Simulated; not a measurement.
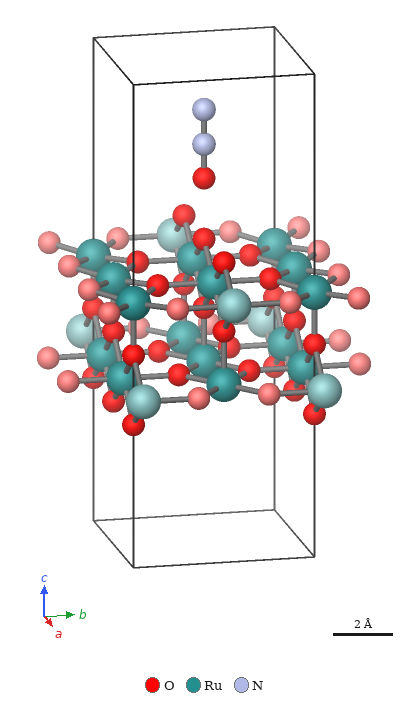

*The input geometry (ball-and-stick view of the cell of the calculation, with the vacuum cut short, seen slightly off an axis; neighbours outside the cell are drawn fainter). An atom can appear more than once, as a periodic image.*

Run report: Ru$_{8}$N$_{2}$O$_{17}$, geometry relaxation (part 1 of 3)

System: Ru$_{8}$N$_{2}$O$_{17}$ (slab, 27 atoms in the cell).
Method: DFT PBE+D3(BJ), scalar-relativistic, plane waves, PAW, no spin polarisation.

The structure derives from an entry of the Crystallography Open Database. The input holds or restrains some coordinates. Forces given for the steps count only the free coordinates. It belongs to a series of runs on one base structure; here: 1 N2O a cell, upright, over a top O site.

## Output
```
Engine: dft, x86_64-unknown-linux-gnu
Pseudopotentials: kind: paw
Pseudopotential: O, paw, valence charge 6, recommended cutoff 420 eV (normal), O.paw
Pseudopotential: Ru, paw, valence charge 16, recommended cutoff 420 eV (normal), Ru.paw
Pseudopotential: N, paw, valence charge 5, recommended cutoff 420 eV (normal), N.paw
Functional definition: PBE
  parameter kappa = 0.804
  parameter beta = 0.06672455060314922
  exchange = pbe_x(kappa = kappa, mu = beta*pi^2/3)
  correlation = pbe_c(beta = beta)
Crystal: 27 atoms, lattice volume = 1032.846 Å³
Basis set: ecut = 420 eV, 20191 PW (Γ), exchange–correlation on 90×90×360 points (8 copies of the dense FFT grid, shifted against one another)
Bands: 147, of which v1, the nominal top of the filled ones, is band 120 counted from 1 (119 counted from 0)
Symmetry: 4 space group operations
Space group: Pmm2 (ITA 25), of the structure as read, at distance tolerance 1.0e-4 Å
k-points: 4 of 9
Non-local potential: O, projectors of the file, l = 0: 2, l = 1: 2, l = 2: 1
Non-local potential: Ru, projectors of the file, l = 0: 3, l = 1: 2, l = 2: 2, l = 3: 1
Non-local potential: N, projectors of the file, l = 0: 2, l = 1: 2, l = 2: 1
PAW form: soft (Blöchl's): semilocal exchange-correlation on the pseudo side does not see the compensation charge
PAW one-centre angular grid: O, 110 points (default); XC on 64 Gauss nodes
PAW one-centre angular grid: Ru, 590 points (default); XC on 64 Gauss nodes
PAW one-centre angular grid: N, 110 points (default); XC on 64 Gauss nodes
Initial density: superposition of atomic densities (neutral atoms: chi_scale 0, normalization atom), corrected by the library's trained network
Initial wavefunctions: pseudopotential atomic-orbital guess
Functional: x = pbe(κ = 0.804, μ = 0.2195149727645171), c = pbe(β = 0.06672455060314922)
SCF iter   1: F=—  HF=-57423.195545 eV  |F-HF|=—  |Δ(HF+E_count)|=         —  Δρ=9.37e-3  dr2=1.59e0  ethr=1.77e-3  p=-0.006 e·Å  D=-1.06e-3 V/Å  ΔV_dip=0.03 eV  dr2_dipole=1.41e-1  V_vac-E_F(+/−)=5.68/5.66 eV  ⟨swp⟩=6.5  Hψ=2420  notcnv=0  defer=11
efield: sawtooth ramp at fractional position 0.9817 (placed from the atoms, in the widest stretch of the axis that holds none; the zero of the levels goes with the place), width 0.0400; the density the first Hamiltonian is built on has a dipole p = -0.006 e·Å; the dipole correction subtracts the counter field D = -1.06e-3 V/Å, which shifts the + side's vacuum level by +0.03 eV against the − side's; the planar-averaged density in the ramp window peaks in size at 6.6e-6 e/Å³
preconditioner: auto → LDOS  [metal: Δε(μ)=0.040 eV  Ē_g=9.666 eV  σ=0.100 eV  W_gap=0.22  n_scr=152 (ndim 8)  ℏωp=15.3 eV  f_vac=0.684  D(μ)=16.37/eV (n_scr^D=86)  β→1.0]
SCF iter   2: F=—  HF=-57423.212213 eV  |F-HF|=—  |Δ(HF+E_count)|=   1.67e-2  Δρ=8.05e-3  dr2=7.18e-1  ethr=6.64e-4  p=-0.029 e·Å  D=-5.05e-3 V/Å  ΔV_dip=0.13 eV  dr2_dipole=3.87e-3  V_vac-E_F(+/−)=5.83/5.70 eV  ⟨swp⟩=2.0  Hψ=1079  notcnv=0  defer=59
SCF iter   3: F=—  HF=-57423.134847 eV  |F-HF|=—  |Δ(HF+E_count)|=   7.74e-2  Δρ=2.71e-3  dr2=9.34e-2  ethr=2.99e-4  p=-0.001 e·Å  D=-2.48e-4 V/Å  ΔV_dip=0.01 eV  dr2_dipole=1.80e-5  V_vac-E_F(+/−)=5.71/5.71 eV  ⟨swp⟩=2.0  Hψ=807  notcnv=0  defer=59
SCF iter   4: F=—  HF=-57423.135328 eV  |F-HF|=—  |Δ(HF+E_count)|=   4.81e-4  Δρ=2.29e-3  dr2=8.09e-2  ethr=3.89e-5  p=-0.037 e·Å  D=-6.45e-3 V/Å  ΔV_dip=0.17 eV  dr2_dipole=7.58e-3  V_vac-E_F(+/−)=5.88/5.71 eV  ⟨swp⟩=2.0  Hψ=961  notcnv=0  defer=35
SCF iter   5: F=—  HF=-57423.127489 eV  |F-HF|=—  |Δ(HF+E_count)|=   7.84e-3  Δρ=8.31e-4  dr2=1.07e-2  ethr=3.37e-5  p=-0.018 e·Å  D=-3.09e-3 V/Å  ΔV_dip=0.08 eV  dr2_dipole=1.33e-3  V_vac-E_F(+/−)=5.79/5.71 eV  ⟨swp⟩=2.0  Hψ=811  notcnv=0  defer=35
SCF iter   6: F=—  HF=-57423.127296 eV  |F-HF|=—  |Δ(HF+E_count)|=   1.93e-4  Δρ=3.49e-4  dr2=1.62e-3  ethr=4.46e-6  p=-0.014 e·Å  D=-2.42e-3 V/Å  ΔV_dip=0.06 eV  dr2_dipole=1.87e-4  V_vac-E_F(+/−)=5.78/5.72 eV  ⟨swp⟩=2.0  Hψ=862  notcnv=0  defer=35
SCF iter   7: F=—  HF=-57423.127878 eV  |F-HF|=—  |Δ(HF+E_count)|=   5.81e-4  Δρ=1.25e-4  dr2=1.89e-4  ethr=6.73e-7  p=-0.010 e·Å  D=-1.83e-3 V/Å  ΔV_dip=0.05 eV  dr2_dipole=1.15e-5  V_vac-E_F(+/−)=5.77/5.72 eV  ⟨swp⟩=2.0  Hψ=880  notcnv=0  defer=35
SCF iter   8: F=-57423.127984 eV  HF=-57423.127965 eV  |F-HF|=1.93e-5  |Δ(HF+E_count)|=   8.68e-5  Δρ=4.27e-5  dr2=2.48e-5  ethr=1.67e-8  p=-0.009 e·Å  D=-1.64e-3 V/Å  ΔV_dip=0.04 eV  dr2_dipole=1.22e-7  V_vac-E_F(+/−)=5.76/5.72 eV  ⟨swp⟩=21.5  Hψ=6163  notcnv=0
SCF 1 converged in 8 iterations: F = -57423.127984 eV  dr2 = 2.48e-5
  greatest PAW one-centre occupation: 0.998 electrons in one spin orbital (limit 2), on the Ru atom at site 2 (counted from 0), in its partial waves of l = 0
relax step   1: F+E_penalty+E_count = -57423.12798395 eV  Δ(F+E_penalty+E_count) = +0.000e0 eV  max|allowed force component| = 7.292e0 eV/Å  Δτ_max = 0.0000 Å  (8 SCF iters, dr2 threshold 4.00e-5 eV, accepted)
Initial density: handed on by an earlier stage of this run
Initial wavefunctions: those handed on with the density
iter 1 solved again at ethr=3.26e-4 eV; its pass at ethr=3.10e-3 eV (dr2=7.82e-1 eV) is discarded
SCF iter   1: F=—  HF=-57423.885001 eV  |F-HF|=—  |Δ(HF+E_count)|=         —  Δρ=1.56e-2  dr2=7.84e-1  ethr=3.26e-4  p=-0.009 e·Å  D=-1.65e-3 V/Å  ΔV_dip=0.04 eV  dr2_dipole=6.35e-4  V_vac-E_F(+/−)=5.76/5.72 eV  ⟨swp⟩=2.0  Hψ=2011  notcnv=0  defer=22
efield: sawtooth ramp at fractional position 0.9817 (handed on by an earlier solve), width 0.0400; the density the first Hamiltonian is built on has a dipole p = -0.009 e·Å; the dipole correction subtracts the counter field D = -1.65e-3 V/Å, which shifts the + side's vacuum level by +0.04 eV against the − side's; the planar-averaged density in the ramp window peaks in size at 2.1e-6 e/Å³
preconditioner: auto → LDOS  [metal: Δε(μ)=0.045 eV  Ē_g=9.762 eV  σ=0.100 eV  W_gap=0.25  n_scr=152 (ndim 8)  ℏωp=15.3 eV  f_vac=0.685  D(μ)=18.09/eV (n_scr^D=102)  β→1.0]
SCF iter   2: F=—  HF=-57424.480433 eV  |F-HF|=—  |Δ(HF+E_count)|=   5.95e-1  Δρ=1.99e-2  dr2=4.59e0  ethr=3.26e-4  p=0.184 e·Å  D=3.22e-2 V/Å  ΔV_dip=-0.84 eV  dr2_dipole=9.79e-2  V_vac-E_F(+/−)=4.88/5.72 eV  ⟨swp⟩=4.0  Hψ=1079  notcnv=0  defer=22  recentre
SCF iter   3: F=—  HF=-57423.853433 eV  |F-HF|=—  |Δ(HF+E_count)|=   6.27e-1  Δρ=1.00e-2  dr2=8.04e-1  ethr=3.26e-4  p=-0.057 e·Å  D=-9.94e-3 V/Å  ΔV_dip=0.26 eV  dr2_dipole=1.53e-2  V_vac-E_F(+/−)=5.98/5.72 eV  ⟨swp⟩=3.2  Hψ=1159  notcnv=0  defer=23
SCF iter   4: F=—  HF=-57423.731292 eV  |F-HF|=—  |Δ(HF+E_count)|=   1.22e-1  Δρ=3.03e-3  dr2=6.78e-2  ethr=3.26e-4  p=0.032 e·Å  D=5.67e-3 V/Å  ΔV_dip=-0.15 eV  dr2_dipole=7.27e-4  V_vac-E_F(+/−)=5.57/5.72 eV  ⟨swp⟩=2.8  Hψ=848  notcnv=0  defer=23
SCF iter   5: F=—  HF=-57423.718316 eV  |F-HF|=—  |Δ(HF+E_count)|=   1.30e-2  Δρ=5.74e-4  dr2=1.87e-3  ethr=2.83e-5  p=0.020 e·Å  D=3.47e-3 V/Å  ΔV_dip=-0.09 eV  dr2_dipole=5.43e-6  V_vac-E_F(+/−)=5.63/5.72 eV  ⟨swp⟩=2.0  Hψ=915  notcnv=0  defer=25
SCF iter   6: F=—  HF=-57423.718325 eV  |F-HF|=—  |Δ(HF+E_count)|=   9.16e-6  Δρ=2.16e-4  dr2=5.32e-4  ethr=7.78e-7  p=0.028 e·Å  D=4.97e-3 V/Å  ΔV_dip=-0.13 eV  dr2_dipole=2.15e-5  V_vac-E_F(+/−)=5.59/5.72 eV  ⟨swp⟩=3.0  Hψ=936  notcnv=0  defer=25
SCF iter   7: F=-57423.718294 eV  HF=-57423.718280 eV  |F-HF|=1.38e-5  |Δ(HF+E_count)|=   4.50e-5  Δρ=5.83e-5  dr2=3.21e-5  ethr=4.17e-8  p=0.027 e·Å  D=4.66e-3 V/Å  ΔV_dip=-0.12 eV  dr2_dipole=1.59e-6  V_vac-E_F(+/−)=5.59/5.72 eV  ⟨swp⟩=21.0  Hψ=5926  notcnv=0
SCF 2 converged in 7 iterations: F = -57423.718294 eV  dr2 = 3.21e-5
[... from here on the iterations of each SCF are left out, up to the last one ...]
relax step   2: F+E_penalty+E_count = -57423.71829401 eV  Δ(F+E_penalty+E_count) = -5.903e-1 eV  max|allowed force component| = 1.765e0 eV/Å  Δτ_max = 0.1978 Å  (7 SCF iters, dr2 threshold 1.00e-4 eV, accepted)
efield: sawtooth ramp at fractional position 0.9817 (handed on by an earlier solve), width 0.0400; the density the first Hamiltonian is built on has a dipole p = 0.027 e·Å; the dipole correction subtracts the counter field D = 4.66e-3 V/Å, which shifts the + side's vacuum level by -0.12 eV against the − side's; the planar-averaged density in the ramp window peaks in size at 2.3e-6 e/Å³
preconditioner: auto → LDOS  [metal: Δε(μ)=0.051 eV  Ē_g=9.780 eV  σ=0.100 eV  W_gap=0.28  n_scr=152 (ndim 8)  ℏωp=15.3 eV  f_vac=0.685  D(μ)=18.03/eV (n_scr^D=102)  β→1.0]
SCF 3 converged in 7 iterations: F = -57423.812307 eV  dr2 = 3.49e-5
relax step   3: F+E_penalty+E_count = -57423.81230708 eV  Δ(F+E_penalty+E_count) = -9.401e-2 eV  max|allowed force component| = 6.403e-1 eV/Å  Δτ_max = 0.1933 Å  (7 SCF iters, dr2 threshold 1.00e-4 eV, accepted)
efield: sawtooth ramp at fractional position 0.9817 (handed on by an earlier solve), width 0.0400; the density the first Hamiltonian is built on has a dipole p = 0.034 e·Å; the dipole correction subtracts the counter field D = 6.00e-3 V/Å, which shifts the + side's vacuum level by -0.16 eV against the − side's; the planar-averaged density in the ramp window peaks in size at 2.7e-6 e/Å³
preconditioner: auto → LDOS  [metal: Δε(μ)=0.042 eV  Ē_g=9.750 eV  σ=0.100 eV  W_gap=0.23  n_scr=152 (ndim 8)  ℏωp=15.3 eV  f_vac=0.684  D(μ)=17.44/eV (n_scr^D=94)  β→1.0]
SCF 4 converged in 8 iterations: F = -57423.835265 eV  dr2 = 4.01e-6
relax step   4: F+E_penalty+E_count = -57423.83526485 eV  Δ(F+E_penalty+E_count) = -2.296e-2 eV  max|allowed force component| = 3.444e-1 eV/Å  Δτ_max = 0.1075 Å  (8 SCF iters, dr2 threshold 2.56e-5 eV, accepted)
efield: sawtooth ramp at fractional position 0.9817 (handed on by an earlier solve), width 0.0400; the density the first Hamiltonian is built on has a dipole p = 0.029 e·Å; the dipole correction subtracts the counter field D = 5.06e-3 V/Å, which shifts the + side's vacuum level by -0.13 eV against the − side's; the planar-averaged density in the ramp window peaks in size at 2.8e-6 e/Å³
preconditioner: auto → LDOS  [metal: Δε(μ)=0.057 eV  Ē_g=9.747 eV  σ=0.100 eV  W_gap=0.31  n_scr=152 (ndim 8)  ℏωp=15.3 eV  f_vac=0.684  D(μ)=17.17/eV (n_scr^D=94)  β→1.0]
SCF 5 converged in 7 iterations: F = -57423.848272 eV  dr2 = 1.31e-5
relax step   5: F+E_penalty+E_count = -57423.84827215 eV  Δ(F+E_penalty+E_count) = -1.301e-2 eV  max|allowed force component| = 1.860e-1 eV/Å  Δτ_max = 0.1729 Å  (7 SCF iters, dr2 threshold 1.56e-5 eV, accepted)
efield: sawtooth ramp at fractional position 0.9817 (handed on by an earlier solve), width 0.0400; the density the first Hamiltonian is built on has a dipole p = 0.018 e·Å; the dipole correction subtracts the counter field D = 3.15e-3 V/Å, which shifts the + side's vacuum level by -0.08 eV against the − side's; the planar-averaged density in the ramp window peaks in size at 2.5e-6 e/Å³
preconditioner: auto → LDOS  [metal: Δε(μ)=0.046 eV  Ē_g=9.747 eV  σ=0.100 eV  W_gap=0.25  n_scr=152 (ndim 8)  ℏωp=15.3 eV  f_vac=0.684  D(μ)=17.76/eV (n_scr^D=102)  β→1.0]
SCF 6 converged in 7 iterations: F = -57423.852278 eV  dr2 = 2.49e-6
relax step   6: F+E_penalty+E_count = -57423.85227764 eV  Δ(F+E_penalty+E_count) = -4.005e-3 eV  max|allowed force component| = 1.442e-1 eV/Å  Δτ_max = 0.0701 Å  (7 SCF iters, dr2 threshold 1.00e-5 eV, accepted)
efield: sawtooth ramp at fractional position 0.9817 (handed on by an earlier solve), width 0.0400; the density the first Hamiltonian is built on has a dipole p = 0.024 e·Å; the dipole correction subtracts the counter field D = 4.20e-3 V/Å, which shifts the + side's vacuum level by -0.11 eV against the − side's; the planar-averaged density in the ramp window peaks in size at 2.3e-6 e/Å³
preconditioner: auto → LDOS  [metal: Δε(μ)=0.049 eV  Ē_g=9.742 eV  σ=0.100 eV  W_gap=0.27  n_scr=152 (ndim 8)  ℏωp=15.3 eV  f_vac=0.683  D(μ)=17.43/eV (n_scr^D=94)  β→1.0]
SCF 7 converged in 7 iterations: F = -57423.852994 eV  dr2 = 4.05e-7
relax step   7: F+E_penalty+E_count = -57423.85299387 eV  Δ(F+E_penalty+E_count) = -7.162e-4 eV  max|allowed force component| = 3.160e-2 eV/Å  Δτ_max = 0.0462 Å  (7 SCF iters, dr2 threshold 6.07e-6 eV, accepted)
iter 1 solved again at ethr=5.18e-10 eV; its pass at ethr=3.10e-3 eV (dr2=1.24e-6 eV) is discarded
SCF iter   1: F=—  HF=-57423.853056 eV  |F-HF|=—  |Δ(HF+E_count)|=         —  Δρ=1.01e-5  dr2=1.21e-6  ethr=5.18e-10  p=0.023 e·Å  D=4.07e-3 V/Å  ΔV_dip=-0.11 eV  dr2_dipole=1.06e-7  V_vac-E_F(+/−)=5.61/5.72 eV  ⟨swp⟩=2.0  Hψ=1622  notcnv=0
efield: sawtooth ramp at fractional position 0.9817 (handed on by an earlier solve), width 0.0400; the density the first Hamiltonian is built on has a dipole p = 0.023 e·Å; the dipole correction subtracts the counter field D = 4.07e-3 V/Å, which shifts the + side's vacuum level by -0.11 eV against the − side's; the planar-averaged density in the ramp window peaks in size at 2.2e-6 e/Å³
preconditioner: auto → LDOS  [metal: Δε(μ)=0.048 eV  Ē_g=9.738 eV  σ=0.100 eV  W_gap=0.27  n_scr=152 (ndim 8)  ℏωp=15.3 eV  f_vac=0.683  D(μ)=17.46/eV (n_scr^D=94)  β→1.0]
SCF iter   2: F=—  HF=-57423.852994 eV  |F-HF|=—  |Δ(HF+E_count)|=   6.23e-5  Δρ=1.35e-5  dr2=2.34e-6  ethr=5.06e-10  p=0.023 e·Å  D=4.05e-3 V/Å  ΔV_dip=-0.11 eV  dr2_dipole=1.29e-7  V_vac-E_F(+/−)=5.61/5.72 eV  ⟨swp⟩=3.0  Hψ=1246  notcnv=0
SCF iter   3: F=—  HF=-57423.852994 eV  |F-HF|=—  |Δ(HF+E_count)|=   4.87e-7  Δρ=5.60e-6  dr2=2.93e-7  ethr=5.06e-10  p=0.023 e·Å  D=4.06e-3 V/Å  ΔV_dip=-0.11 eV  dr2_dipole=1.32e-8  V_vac-E_F(+/−)=5.61/5.72 eV  ⟨swp⟩=2.0  Hψ=799  notcnv=0
SCF iter   4: F=—  HF=-57423.852994 eV  |F-HF|=—  |Δ(HF+E_count)|=   4.70e-8  Δρ=3.80e-6  dr2=1.39e-7  ethr=1.22e-10  p=0.023 e·Å  D=4.06e-3 V/Å  ΔV_dip=-0.11 eV  dr2_dipole=3.72e-9  V_vac-E_F(+/−)=5.61/5.72 eV  ⟨swp⟩=2.0  Hψ=799  notcnv=0
SCF iter   5: F=-57423.852994 eV  HF=-57423.852994 eV  |F-HF|=5.16e-9  |Δ(HF+E_count)|=   1.30e-7  Δρ=2.91e-6  dr2=8.50e-8  ethr=4.17e-11  p=0.023 e·Å  D=4.06e-3 V/Å  ΔV_dip=-0.11 eV  dr2_dipole=5.46e-11  V_vac-E_F(+/−)=5.61/5.72 eV  ⟨swp⟩=11.0  Hψ=4142  notcnv=0
SCF 8 converged in 5 iterations: F = -57423.852994 eV  dr2 = 8.50e-8
relax step   8: F+E_penalty+E_count = -57423.85299409 eV  Δ(F+E_penalty+E_count) = -2.207e-7 eV  max|allowed force component| = 3.213e-2 eV/Å  Δτ_max = 0.0000 Å  (5 SCF iters, accepted)
```

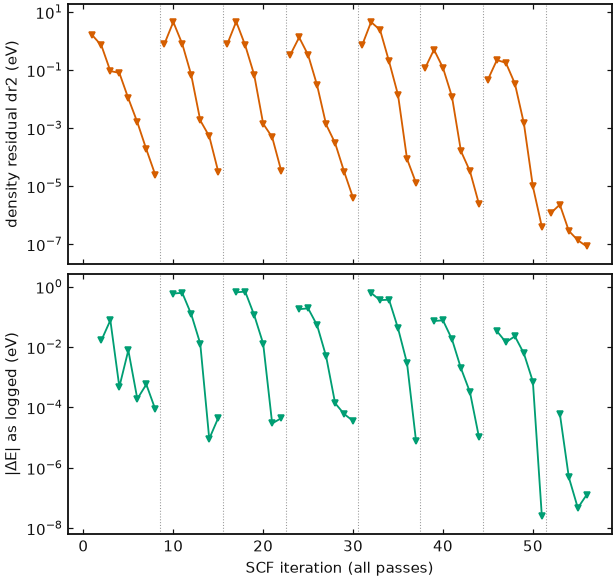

*Convergence of the self-consistent field: density residual dr2 and size of the energy change against the SCF iteration. The dotted lines part the SCF passes of the relaxation: geometry steps, rejected trials and re-solves on a re-selected basis.*

The 8 passes take 5 to 8 iterations each, 56 in all.

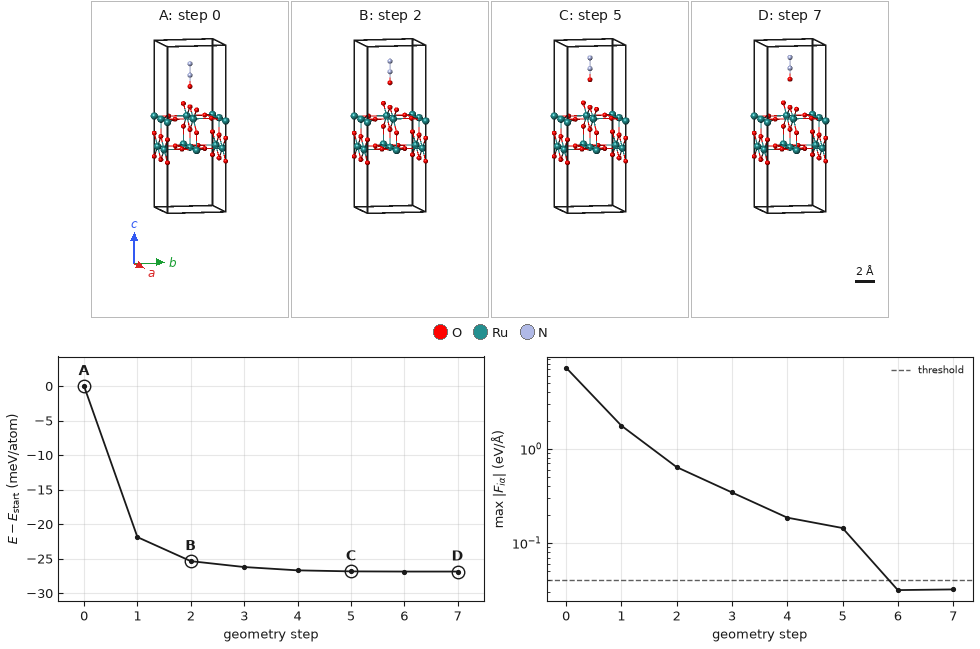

*Frames of the restrained relaxation (ball-and-stick view of the cell of the calculation, with the vacuum cut short (origin shifted), seen slightly off an axis) above the curves, on which the letters mark them (the first geometry is step 0 here and step 1 in the log).*

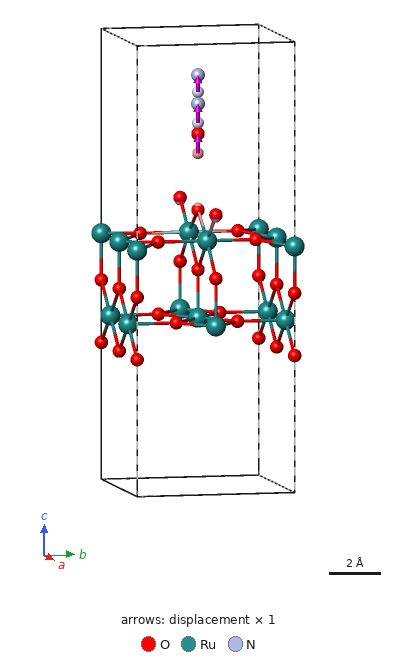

*Start (faint) and end (solid) with the displacements as pink arrows, at true length (ball-and-stick view of the cell of the calculation, with the vacuum cut short (origin shifted), seen slightly off an axis).*

After 7 geometry steps the energy has fallen by 26.9 meV per atom. Largest force component: 7.3 eV/Å at the start, 0.032 eV/Å at the end. O27 moves most: 0.78 Å. Largest moves by element: O 0.78 Å, N 0.76 Å, Ru 0.03 Å. The lattice vectors keep their values. Among the contacts that change: N25–N26 1.230 → 1.137 Å, O14–Ru17 2.042 → 2.064 Å, Ru17–O23 1.914 → 1.935 Å, N26–O27 1.208 → 1.189 Å. Among the angles that change: Ru17–O23–Ru18 108.7° → 104.0°, Ru17–O24–Ru18 108.7° → 113.2°, O13–Ru17–O23 76.0° → 79.2°. (Atoms are counted from 1 in the order of the input.)

The PBE+D3(BJ) relaxation behind this (27 atoms in its input) needed 3 min (wall time) on 8 threads of AMD EPYC 7R43 (Zen 3), with a peak memory of 2.8 GiB. Launch command: `dft run input.yaml --threads 8 --pin off --max-ram 20480MiB --backend cpu --events-out ev --progress --plain --runs-dir out`. The host was shared, so the time is rough. The program was a development build.
